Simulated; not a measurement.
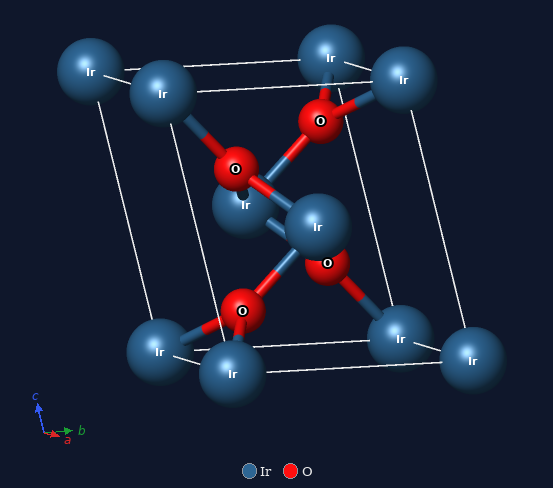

The crystal in a ball-and-stick representation, seen slightly off an axis. Lines trace the edges of the conventional unit cell.

Determine the stoichiometry.

Answer. IrO$_{2}$. The cell holds 2 Ir, 4 O, counting shared atoms by their share.

Give the crystal system and centring.

Answer. Primitive monoclinic.

Identify the space group.

Answer. P2_1/c (No. 14), with Ir on 2a and O on 4e.

What are the neighbours of O?

Answer. Three Ir.

Describe the bonded network.

Answer. The bonds build a three-dimensional framework.

The cell started as a structure as deposited in the Crystallography Open Database. The cell was then strained or its atoms displaced on purpose. The program was used for an electronic-structure calculation on it.

Cost: the PBE+U single point behind this (6 atoms in its input) needed 16 s on 4 threads of Arm Neoverse V1, with a peak memory of 0.76 GiB. The host was shared, and the program was a development build.
